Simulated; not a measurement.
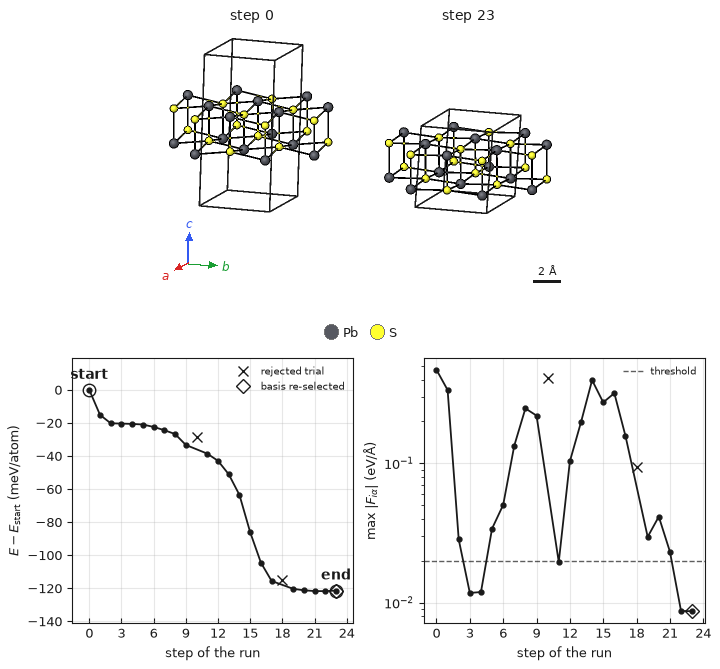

First and last geometry of a relaxation of solid PbS (set up in C2/m), with the history of the run. Style: ball-and-stick. Shown: the conventional cell (2 times the calculation's cell), slightly off an axis. Lengths and directions refer to the drawn axes.

Level of theory: DFT PBE+D3(BJ), scalar-relativistic, plane waves, PAW.

The input:
```yaml
crystal:
  lattice:
    - [2.9405, -2.9, 0.0]
    - [2.9405, 2.9, 0.0]
    - [-1.0800549142, 0.0, 11.7092938464]
  atoms:
    - { symbol: Pb, position: [0.7756, 0.7756, 0.63638] }
    - { symbol: Pb, position: [0.2244, 0.2244, 0.36362] }
    - { symbol: S, position: [0.2684, 0.2684, 0.5986] }
    - { symbol: S, position: [0.7316, 0.7316, 0.4014] }
basis:
  ecutwfc: 420
kpoints:
  mp_grid: { grid: [6, 6, 2] }
hamiltonian:
  xc: pbe
  dispersion: d3bj
scf:
  occupations: { method: gaussian, width: 0.02 }
output:
  forces: true
  stress: true
  eigenvalues: true
relax:
  adjacent_minimum: "off"
  f_tol: 0.02
  max_steps: 70
  cell: { stress_tol: 0.1 }
```

Command:
```bash
dft run input.yaml --threads 2 --pin off --max-ram 5120MiB --backend cpu --events-out ev --progress --plain --runs-dir out
```

Question: What do the curves and the structures tell?

Answer: It converged. The largest moves relative to the cell, 0.70 Å, are those of S3 and S4. S4 goes along [−1 0 −3]. Largest moves by element: S 0.70 Å, Pb 0.61 Å. Cell: a 5.881 → 5.949 Å (+1.2 %), b 5.800 → 5.905 Å (+1.8 %), c 11.759 → 6.259 Å (−46.8 %), β 95.3° → 102.8°. Volume −46.3 %. Near-neighbour distances that change, for instance: Pb1–S3 2.972 → 3.114 Å, Pb1–S3 (another image) 2.975 → 2.842 Å, Pb1–S3 (another image) 2.934 → 2.959 Å, Pb1–S4 2.751 → 2.736 Å. Among the angles between lasting bonds that change: S4–Pb2–S4 162.9° → 174.5°, Pb2–S4–Pb2 162.9° → 174.5°, S4–Pb2–S4 162.7° → 172.4°. The space group stays C2/m (No. 12). Over 20 accepted moves (23 points after the start) the energy falls by 121 meV per atom. The largest force component goes from 0.47 to 0.0087 eV/Å. The pressure goes from −0.37 to −0.04 GPa. The line search rejected the trial steps at points 10, 18 of the run, counted from 0. At 1 point the geometry stayed and the basis and grid were re-selected for the new cell (energy shift of 0.3 meV per atom at most each time).

Time and hardware: the PBE+D3(BJ) cell relaxation behind this (4 atoms in its input) took 81 s on 2 threads of Arm Neoverse V2, with a peak memory of 0.48 GiB. The host was shared, so the time is rough. The program was a development build.
